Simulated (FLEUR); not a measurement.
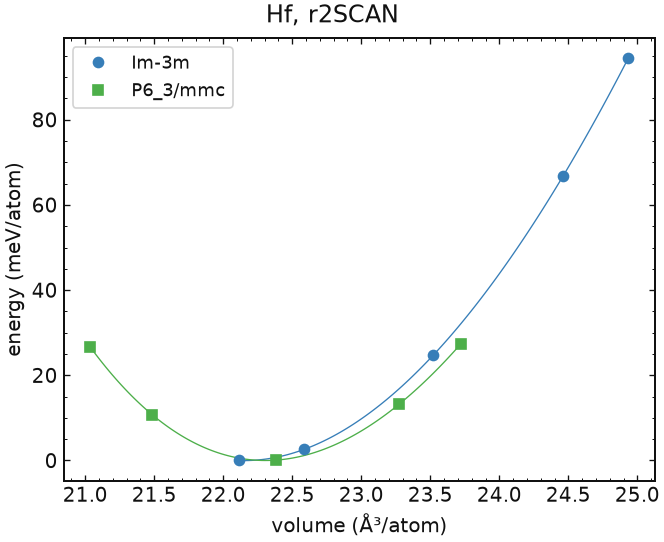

Method: all-electron LAPW DFT, no spin polarisation; energies at scaled volumes of the given cell, shape and fractions fixed, counted from the fit's minimum, third-order Birch-Murnaghan fit (FLEUR MaX-R8.1 (later development tree)). Level: r2SCAN.

occupations Fermi–Dirac; smearing width 0.05 eV; potentials all electron.

Caption: Energy against volume, with one curve for each structure, for Hf. Each energy curve has its own zero, so the curves don't rank the structures.

Settings that differ: Im-3m: k mesh 10×10×10; P6_3/mmc: k mesh 10×10×5.

The fitted equilibrium volumes, smallest first, are Im-3m 22.150, P6_3/mmc 22.305 Å³/atom. The fitted bulk moduli, smallest first, are Im-3m 100.9, P6_3/mmc 107.7 GPa.

Note: the fit and the printed pressures don't fully agree, or the minimum lies near the end of the range (Im-3m).
